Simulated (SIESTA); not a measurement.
# A series of single points on Pt

System: Pt (1 atom in the cell).
Method: Kohn-Sham DFT of a periodic cell, LDA, PseudoDojo 0.4 standard, converted to PSML, no spin polarisation (SIESTA 5.4.2).

The 7 runs differ only in the geometry, by an even scaling of the cell at fixed fractional positions. The structure derives from an entry of the Crystallography Open Database.

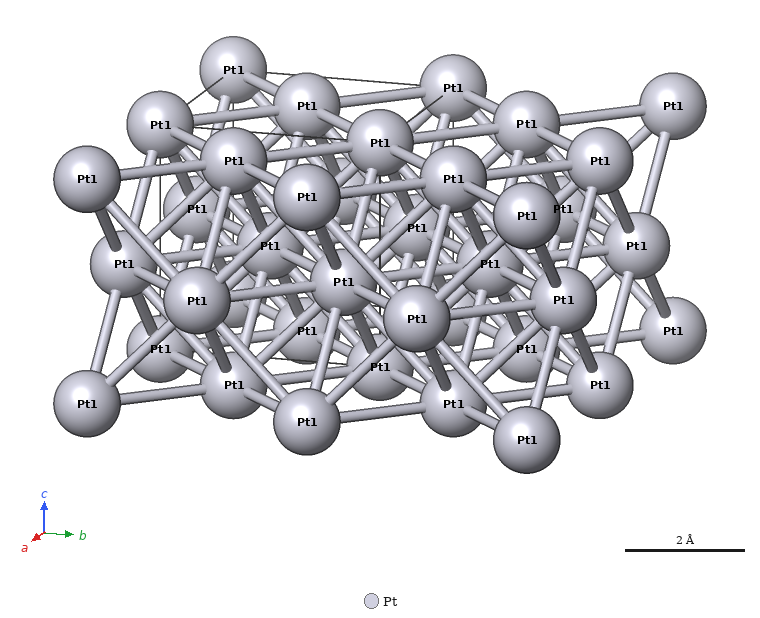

Figure 1. The structure of run 4 (ball-and-stick view of the cell 4 times as large as that of the calculation, set on its symmetry axes, repeated 2 × 2 × 1, seen slightly off an axis; atoms are numbered from 1 in the order of the input). An atom can appear more than once, as a periodic image.

### Input of run 4
```
SystemName                      Pt
SystemLabel                     Pt
NumberOfSpecies                 1
NumberOfAtoms                   1
%block ChemicalSpeciesLabel
  1  78 Pt
%endblock ChemicalSpeciesLabel

LatticeConstant                 1.0 Ang
%block LatticeVectors
     0.0000000000     1.9609000000     1.9609000000
     1.9609000000     0.0000000000     1.9609000000
     1.9609000000     1.9609000000     0.0000000000
%endblock LatticeVectors
AtomicCoordinatesFormat         Fractional
%block AtomicCoordinatesAndAtomicSpecies
     0.0000000000     0.0000000000     0.0000000000  1  Pt
%endblock AtomicCoordinatesAndAtomicSpecies

%block kgrid.MonkhorstPack
   12   0   0  0.0
    0  12   0  0.0
    0   0  12  0.0
%endblock kgrid.MonkhorstPack
XC.Functional                   LDA
XC.Authors                      PW92
PAO.BasisSize                   DZP
PAO.EnergyShift                 0.003 Ry
Mesh.Cutoff                     800 Ry
OccupationFunction              FD
ElectronicTemperature           0.05 eV
MaxSCFIterations                120
SCF.MustConverge                false
SCF.Mixer.Method                Pulay
SCF.Mixer.Weight                0.25
SCF.Mixer.History               8
SCF.DM.Tolerance                5.0e-05
SCF.H.Tolerance                 1.0e-03 eV
WriteForces                     true
Charge.Mulliken                 end
BandLinesScale                  ReciprocalLatticeVectors
%block BandLines
    1    0.000000   0.000000   0.000000  \Gamma
   12    0.500000   0.000000   0.500000  X
    6    0.500000   0.250000   0.750000  W
    4    0.375000   0.375000   0.750000  K
   13    0.000000   0.000000   0.000000  \Gamma
   11    0.500000   0.500000   0.500000  L
    8    0.625000   0.250000   0.625000  U
    4    0.500000   0.250000   0.750000  W
    9    0.500000   0.500000   0.500000  L
    8    0.375000   0.375000   0.750000  K
    1    0.625000   0.250000   0.625000  U
    4    0.500000   0.000000   0.500000  X
%endblock BandLines
%block PAO.Basis
  Pt 5
  n=5 0 2
    2.732 0.000
  n=6 0 2
    7.210 0.000
  n=5 1 2
    3.260 0.000
  n=6 1 1
    7.210
  n=5 2 2
    5.681 0.000
%endblock PAO.Basis
```

Command:
```bash
siesta < Pt.fdf > Pt.out 2>&1
```

Lattice vectors (Å) and fractional positions of run 4:
```
   0.000000    1.960900    1.960900
   1.960900    0.000000    1.960900
   1.960900    1.960900    0.000000
Pt  0.000000  0.000000  0.000000
```

Run 5 has the same physical settings and fractional positions; its lattice vectors (Å) are:
```
   0.000000    1.973886    1.973886
   1.973886    0.000000    1.973886
   1.973886    1.973886    0.000000
```

### Results, with one run withheld

```csv
run,volume per atom (Å³),"free energy per atom, from the lowest run given (meV)",pressure (GPa)
1,14.175,38.69,18.39
2,14.477,11.94,10.17
3,14.778,0.00,2.71
4,15.080,1.02,−3.64
5,15.381,?,?
6,15.683,35.42,−14.21
7,15.985,66.23,−18.39
```

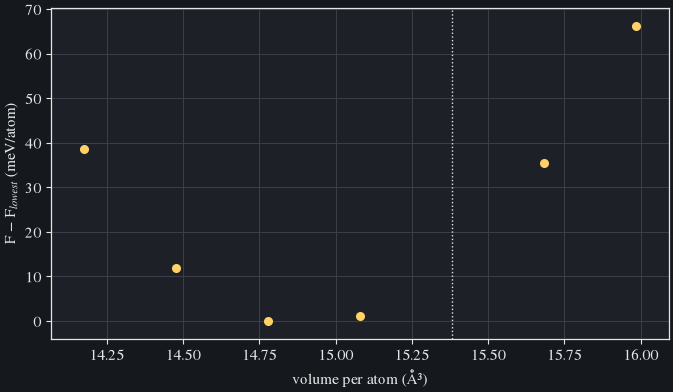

Figure 2. Free energy per atom of the runs given; the dotted line marks run 5.

Estimate the energy of run 5 from the others.

A cubic polynomial in V^(−2/3) (the Birch–Murnaghan form), fitted to the 6 runs given, misses them by at most 0.02 meV per atom. With x = V^(−2/3) − 0.16436 Å⁻², it reads F = −0.32634 − 1878 x + 1.2159e+06 x² + 6.1716e+06 x³ (meV per atom). At run 5 it gives 13.26 meV per atom, and the run itself gives 13.27. The slope of the fit gives a pressure −dF/dV of −9.26 GPa there, and the run prints −9.22 GPa. The fit has its minimum at 14.903 Å³ per atom, where V d²F/dV² gives 321 GPa: the bulk modulus at this level, since symmetry fixes the shape and the positions.

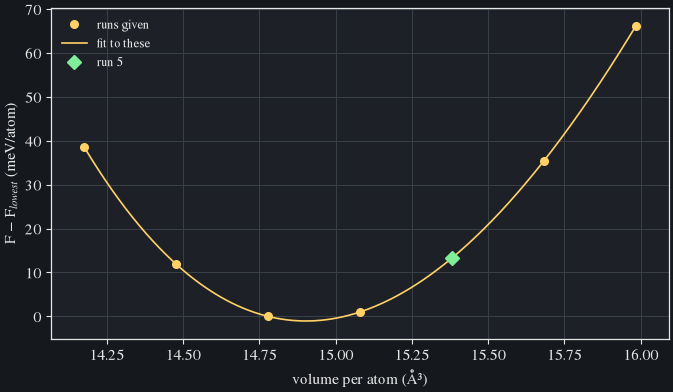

Figure 3. The fit and the withheld run.

### Some lines of the output (run 5)
```
[...]
outcell: Cell volume (Ang**3)        :     15.3814
stepf: Fermi-Dirac step function
siesta: Etot    =     -3554.569062
siesta: FreeEng =     -3554.584287
        iscf     Eharris(eV)        E_KS(eV)     FreeEng(eV)     dDmax    Ef(eV) dHmax(eV)
siesta: E_KS(eV) =            -3555.7112
siesta: E_KS - E_eggbox =     -3555.7112
siesta: Etot    =     -3555.711165
siesta: FreeEng =     -3555.727034
siesta:         Fermi =      -3.611058
siesta: Cell volume =         15.381423 Ang**3
    Orbital volume contribution        =           0.900449 eV
```

Notes: Points of doubt noted for this run: mulliken charges mean little with such far-reaching orbitals. Spin–orbit coupling is left out, which matters for Pt. With a small basis of atomic orbitals these values can differ much from converged plane-wave results.

Wall time of the runs: LDA single point (6 runs), 23 to 28 s each on one thread of Intel Xeon 6975P-C (Granite Rapids); LDA band structure, 25 s on one thread of Arm Neoverse V2. Launch command of the longest: `siesta Pt.fdf > Pt.out 2>&1`. The times give a sense of scale, and aren't a controlled comparison. The hosts were shared, so the times are rough.
